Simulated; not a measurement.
# Calculations on Ti2C and related structures

### Relaxation

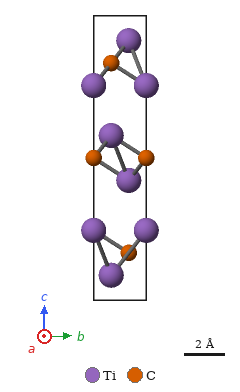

Solid Ti₂C (set up in R-3m), before the relaxation. A ball-and-stick model of the conventional cell (3 times the calculation's cell), seen along the a axis. Lengths and directions refer to the drawn axes.

Method: DFT PBEsol, scalar-relativistic, plane waves, PAW.

The input:
```yaml
crystal:
  lattice:
    - [1.540698181, 0.8895225095, 4.8137698526]
    - [-1.540698181, 0.8895225095, 4.8137698526]
    - [0.0, -1.779045019, 4.8137698526]
  atoms:
    - { symbol: Ti, position: [0.24549783, 0.24549783, 0.24549783] }
    - { symbol: Ti, position: [0.75450217, 0.75450217, 0.75450217] }
    - { symbol: C, position: [0.5, 0.5, 0.5] }
basis:
  ecutwfc: 420
kpoints:
  mp_grid: { grid: [18, 18, 18] }
hamiltonian:
  xc: pbesol
scf:
  occupations: { method: gaussian, width: 0.1 }
output:
  forces: true
  stress: true
  eigenvalues: true
relax:
  adjacent_minimum: "off"
  f_tol: 0.005
  max_steps: 80
  cell: { stress_tol: 0.05 }
```

Command:
```bash
dft run input.yaml --threads 2 --pin off --max-ram 5120MiB --backend cpu --events-out ev --progress --plain --runs-dir out
```

Predict the outcome.

Answer. Over 3 accepted moves (5 points after the start) the energy falls by 5.0 meV per atom. The largest force component goes from 0.2 to 0.00018 eV/Å. Pressure: −4.69 GPa at the start and −0.02 GPa at the end. The line search rejected the trial step at point 1 of the run, counted from 0. The SCF was repeated once at an unchanged geometry on a basis and grid sized afresh for the cell, which shifted the energy by 0.3 meV per atom at most. The largest moves relative to the cell, 0.005 Å, are those of Ti1 and Ti2. Ti1 goes along +c. C stays in place. The drawn cell changes as follows: a = b 3.081 → 3.053 Å (−0.9 %), c 14.441 → 14.318 Å (−0.9 %); the volume changes by −2.7 %. Some distances before and after: Ti1–Ti2 3.099 → 3.064 Å, Ti1–Ti1 3.081 → 3.053 Å, Ti1–Ti2 (another image) 2.889 → 2.871 Å, Ti1–C3 2.112 → 2.095 Å. The space group stays R-3m (No. 166). The run took 59 s on 2 threads of Intel(R) Xeon(R) Processor @ 2.70GHz, with other jobs on the host, peak memory 0.69 GiB.

The end point in the same view:

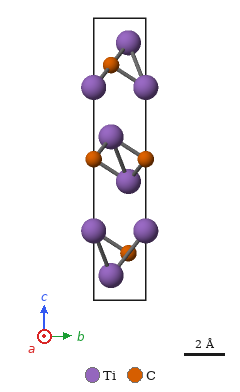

### Relaxation

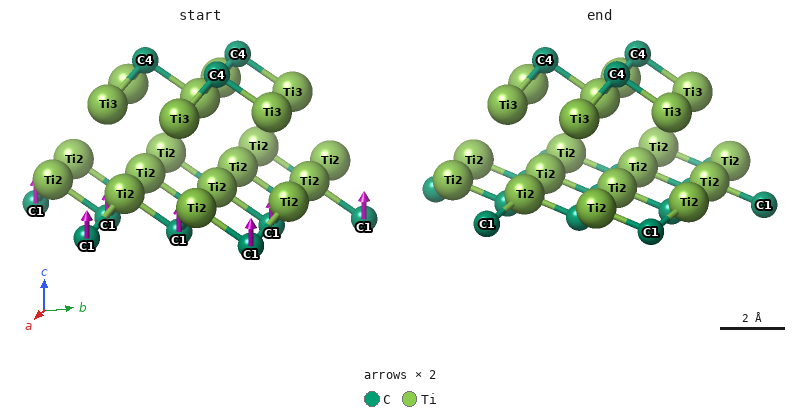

The structure of a slab of composition Ti3C2 (cut from the R-3m phase) before (left) and after (right) a relaxation, at one scale. The purple arrows give the displacements, 2 times their true length.

Style: ball-and-stick. Shown: the atoms within 5.8 Å of the atom that moves most (axes of the 2 × 3 repeat of the cell, outlined in the plane, without the vacuum), slightly off an axis.

Case: (0 0 1) slab, atoms relaxed. The slab is the (0 0 1) face of Ti2C.

Method: DFT PBEsol, scalar-relativistic, plane waves, PAW. Set-up: plane-wave cutoff 420 eV; k-point mesh 12 × 12 × 1; occupations gaussian; smearing width 0.1 eV; no spin polarisation; dipole correction; atoms relaxed in a fixed cell; force threshold 0.02 eV/Å; at most 60 steps.

**Summarise the run.**

The energy falls by 1.737 eV per cell of the calculation in 5 geometry steps. Largest force component: 3.1 eV/Å at the start, 0.013 eV/Å at the end. The largest moves relative to the layer's centre, 0.45 Å, are those of C1 and C10. C1 goes along the normal (+c). By element the largest moves are C 0.45 Å, Ti 0.02 Å. The cell stays as it was. Near-neighbour distances that change, for instance: C1–Ti2 2.095 → 1.884 Å, Ti2–Ti3 3.064 → 3.072 Å, Ti3–C4 2.095 → 2.100 Å. Bond angles that change, for instance: Ti2–C1–Ti2 93.5° → 108.2°, C1–Ti2–C1 93.5° → 108.2°.

### A change

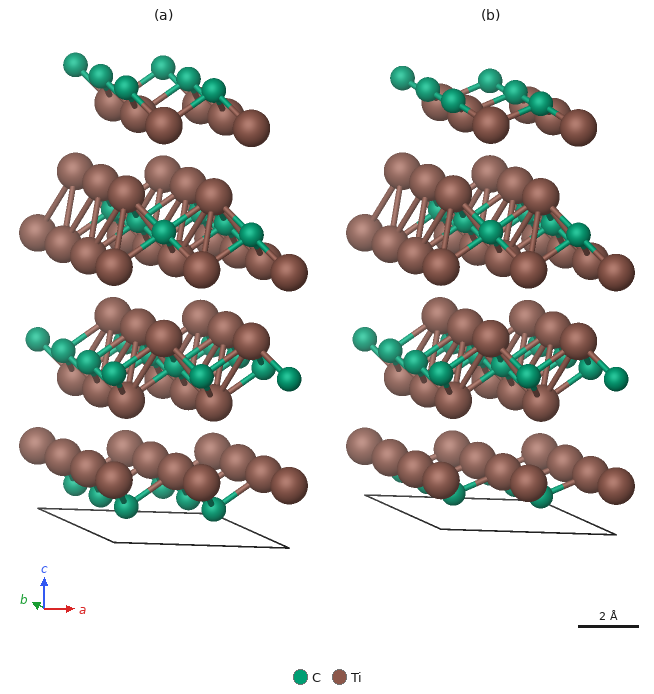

Left: a (0 0 1) slab of Ti2C as cut from the relaxed bulk. Right: the same structure after one change, at the same scale. The picture is a ball-and-stick view of the 2 × 3 repeat of the cell, outlined in the plane, without the vacuum, seen slightly off an axis.

Method: DFT PBEsol, scalar-relativistic, plane waves, PAW. Set-up: plane-wave cutoff 420 eV; occupations gaussian; smearing width 0.1 eV; no spin polarisation. The k-mesh is chosen for each cell (12×12×7, 12×12×1).

The atoms of the slab are relaxed at the bulk's in-plane cell.

**What does the change do?**

The slab isn't stoichiometric; relaxing it gains 1.736 J/m². The top spacing, between the C and Ti planes, goes from 1.13 to 0.67 Å (−41.3 %), the bottom one (C to Ti) from 1.13 to 0.67 Å (−41.3 %). The cell stays as it was. The largest moves relative to the layer's centre, 0.45 Å, are those of C atoms. Largest moves by element: C 0.45 Å, Ti 0.02 Å. Among the bonded contacts that change: C–Ti 2.095 → 1.884 to 2.100 Å.

Limits of the set-up: without a dispersion correction the spacing of layers or molecules that only dispersion holds together is unreliable.
